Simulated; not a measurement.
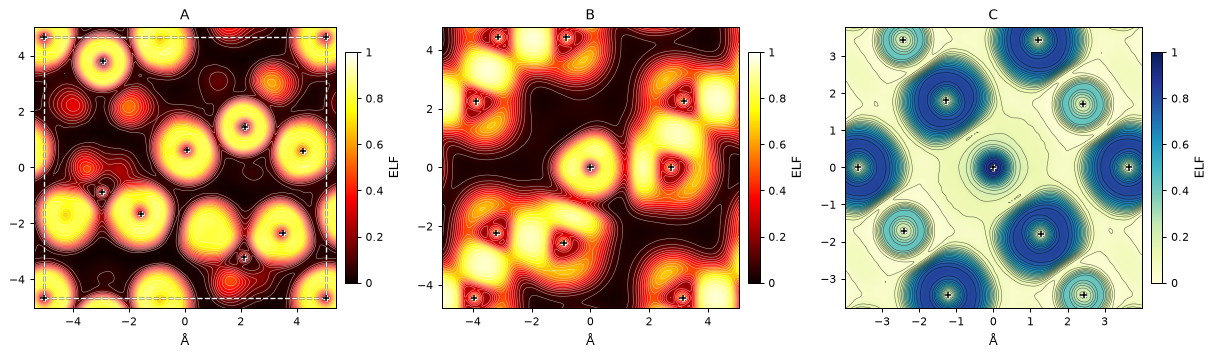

The electron localisation function of 3 systems, each on a plane through atoms (crosses mark nuclei in the plane).

Computed with DFT PBEsol, scalar-relativistic, plane waves, PAW.

System 1: Zr₅Si₆O₂₄ (cell charge −1, with a compensating background) (cell with a defect), the (110) plane of the calculation cell. Spin-polarised.

System 2: Mg₁₅CuO₁₆ (cell charge −1, with a compensating background) (cell with a defect), the (101̄) plane of the calculation cell. Computed without spin polarisation.

```
CELL_PARAMETERS angstrom
4.21405 4.21405 4.21405
-4.21405 -4.21405 4.21405
4.21405 -4.21405 -4.21405
ATOMIC_POSITIONS crystal
Cu 0.75000 0.25000 0.00000
Mg 0.99797 0.00203 0.00000
Mg 0.75000 0.49797 0.75203
Mg 0.99797 0.25000 0.75203
Mg 0.25407 0.00203 0.75203
Mg 0.25000 0.75000 0.00000
Mg 0.50203 0.49797 0.00000
Mg 0.75000 0.00203 0.24797
Mg 0.75000 0.75000 0.50000
Mg 0.99797 0.49797 0.49593
Mg 0.25000 0.25000 0.50000
Mg 0.50203 0.00203 0.50407
Mg 0.50203 0.75407 0.75203
Mg 0.99797 0.74593 0.24797
Mg 0.24593 0.49797 0.24797
Mg 0.50203 0.25000 0.24797
O 0.48774 0.25000 0.73774
O 0.75000 0.98774 0.73774
O 0.50000 0.50000 0.50000
O 0.75000 0.25000 0.50000
O 0.00000 0.00000 0.50000
O 0.00000 0.75000 0.75000
O 0.25000 0.50000 0.75000
O 0.48774 0.98774 0.00000
O 0.50000 0.75000 0.25000
O 0.75000 0.51226 0.26226
O 0.01226 0.25000 0.26226
O 0.25000 0.00000 0.25000
O 0.25000 0.75000 0.50000
O 0.75000 0.75000 0.00000
O 0.01226 0.51226 0.00000
O 0.25000 0.25000 0.00000
```

System 3: GdSi₃₁ (cell with a defect), the (101̄) plane of the calculation cell. Spin-polarised.

```
Gd Si
1.0
    -5.43383   -5.43383   -5.43383
     5.43383    5.43383   -5.43383
     5.43383   -5.43383    5.43383
Gd Si
1 31
Direct
  0.50000 0.75000 0.50000
  0.50000 0.49445 0.75259
  0.24445 0.75000 0.75259
  0.50000 0.25000 0.00000
  0.24741 0.49741 0.99186
  0.00000 0.75000 0.00000
  0.50000 0.00259 0.24445
  0.24741 0.24186 0.24741
  0.99186 0.49741 0.24741
  0.75259 0.75000 0.24445
  0.24445 0.00259 0.50000
  0.00000 0.25000 0.50000
  0.75259 0.49445 0.50000
  0.00814 0.00555 0.75555
  0.75555 0.25814 0.75555
  0.75555 0.00555 0.00814
  0.79101 0.75000 0.50000
  0.75293 0.50418 0.75293
  0.50000 0.75000 0.79101
  0.74582 0.24875 0.99875
  0.50000 0.49707 0.00125
  0.24707 0.75000 0.00125
  0.75293 0.00293 0.25418
  0.50000 0.25125 0.24707
  0.20899 0.45899 0.20899
  0.00125 0.75000 0.24707
  0.50000 0.04101 0.50000
  0.24707 0.25125 0.50000
  0.00125 0.49707 0.50000
  0.25418 0.00293 0.75293
  0.99875 0.24875 0.74582
  0.99875 0.99582 0.99875
```

Match each panel to its system.

Panel A is system 1, Zr₅Si₆O₂₄: the plane holds Zr, Si and O. Si–O (1.62 Å): the ELF peaks at about 0.85 between the atoms. Panel B is system 3, GdSi₃₁: the plane holds Gd and Si. Si–Si (2.32 Å): the ELF peaks at about 0.95 between the atoms. Panel C is system 2, Mg₁₅CuO₁₆: the plane holds Cu, Mg and O. Mg–O (2.00 Å): the ELF peaks at about 0.85 in the valence shell of O, 0.6 Å from its nucleus, and is about 0.30 at the midpoint; a largely ionic contact.

Time and hardware: 3 timed runs behind this (PBEsol relaxation; inputs of 32 to 35 atoms) took 6.9 to 49 s of wall time each, on 8 threads of Arm Neoverse V1 or Arm Neoverse V2. Launch command: `dft run input.yaml --threads 8 --pin off --max-ram 16384MiB --backend cpu --events-out ev --progress --plain --runs-dir out`. The hosts were shared with other jobs. The program was a development build.
